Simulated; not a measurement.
Read the following structure.

```cif
data_structure
_symmetry_space_group_name_H-M 'P 1'
_symmetry_Int_Tables_number 1
_cell_length_a 2.8947
_cell_length_b 2.8947
_cell_length_c 2.8947
_cell_angle_alpha 90.000
_cell_angle_beta 90.000
_cell_angle_gamma 90.000
_cell_volume 24.26
loop_
_atom_site_label
_atom_site_type_symbol
_atom_site_fract_x
_atom_site_fract_y
_atom_site_fract_z
_atom_site_occupancy
Mn1 Mn 0.00000 0.00000 0.00000 1
Rh1 Rh 0.50000 0.50000 0.50000 1
```

**What does this file describe?**

Formula: MnRh. Its lattice is primitive cubic, its space group Pm-3m (No. 221). The arrangement is known as caesium chloride (CsCl, B2) type. The cell comprises 1 formula unit: 1 Mn, 1 Rh. The neighbours of Mn are eight Rh in a cubic arrangement at 2.51 Å. Rh is coordinated by eight Mn in a cubic arrangement at 2.51 Å. Some metal-metal contacts may not be counted. The bonds build a three-dimensional framework.

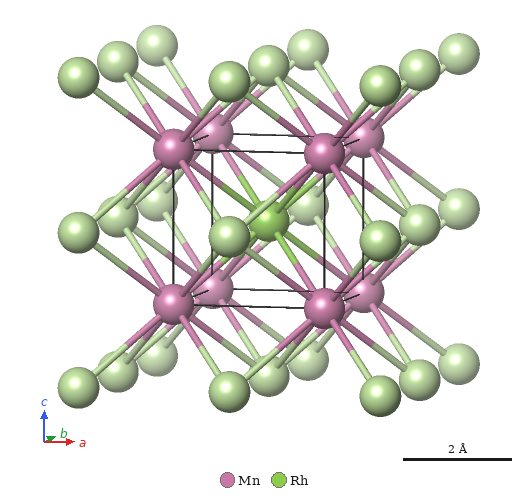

Shown here is a ball-and-stick view of the crystal, taken slightly off an axis. The conventional unit cell is drawn as a box. Atoms outside the box are added where they are bonded to one inside, in fainter colours.

It goes back to a structure as deposited in the Crystallography Open Database. Earlier steps of the study may have refined or changed the cell and positions. It was the input of a calculation with the program.

At this level of theory the cell isn't at rest (compressed, at 33 GPa), so its distances can differ from those at equilibrium, the more so the softer the solid.

The PBE single point behind this (4 atoms in its input) took 23 s on one thread of Arm Neoverse V2, with a peak memory of 0.62 GiB. The command was `dft run input.yaml --threads 1 --pin off --max-ram 2560MiB --backend cpu --events-out ev --progress --plain --runs-dir out`. The host was shared, so the time is rough. The program was a development build.
